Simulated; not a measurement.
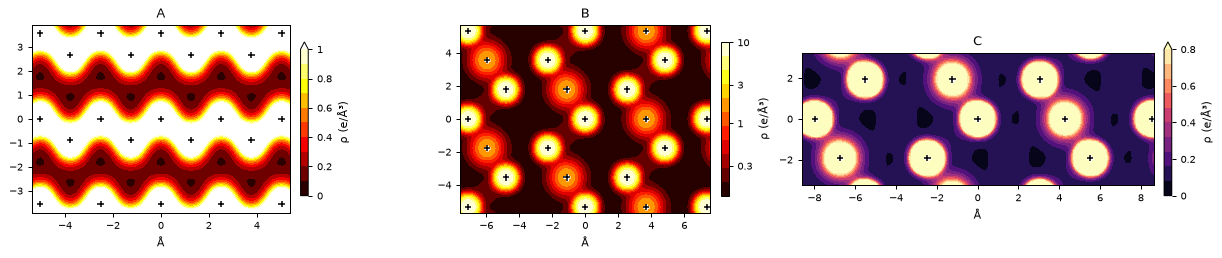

The valence pseudo-density of 3 systems, each on a plane through atoms (crosses mark nuclei in the plane).

Theory: DFT r2SCAN, scalar-relativistic, plane waves, PAW.

System 1: Sc$_{2}$C, the (110) plane of the conventional cell. Space group R-3m.

System 2: C, the (101̄) plane of the calculation cell. Space group Fd-3m.

```xyz
16
Lattice="0.0000 3.5603 -3.5603 3.5603 3.5603 0.0000 3.5603 0.0000 -3.5603" Properties=species:S:1:pos:R:3 pbc="T T T"
C     3.5603    3.5603   -1.7801
C     1.7801    1.7801   -1.7801
C     3.5603    5.3404   -3.5603
C     1.7801    3.5603   -3.5603
C     5.3404    3.5603   -3.5603
C     3.5603    1.7801   -3.5603
C     5.3404    5.3404   -5.3404
C     3.5603    3.5603   -5.3404
C     0.8901    0.8901   -0.8901
C     2.6702    2.6702   -0.8901
C     0.8901    2.6702   -2.6702
C     2.6702    4.4504   -2.6702
C     2.6702    0.8901   -2.6702
C     4.4504    2.6702   -2.6702
C     2.6702    2.6702   -4.4504
C     4.4504    4.4504   -4.4504
```

System 3: Ti$_{2}$C, the (110) plane of the conventional cell. Space group R-3m; a structure from a database of computed crystals, not necessarily the ambient phase; computed without spin polarisation.

> Which map belongs to which system?

Panel A is system 2, C: the plane holds C. C–C (1.54 Å): ρ at the midpoint is about 1.7 e/Å³. Panel B is system 3, Ti$_{2}$C: the plane holds Ti and C. Ti–C (2.11 Å): ρ at the midpoint is about 0.55 e/Å³. Panel C is system 1, Sc$_{2}$C: the plane holds Sc and C. Sc–C (2.29 Å): ρ is about 0.41 e/Å³ halfway.

Wall times: r2SCAN single point (16 atoms), 3.8 s on 2 threads; r2SCAN cell relaxation (2 runs, 3 atoms), 43 s to 8.5 min each on one thread. They ran on AMD EPYC 7571 or virtual AMD Turin (Zen 5). Launch command of the longest: `dft run input.yaml --threads 1 --pin off --max-ram 2560MiB --backend cpu --events-out ev --progress --plain --runs-dir out`. Each time covers all that its run computed. The hosts were shared, and the program was a development build.
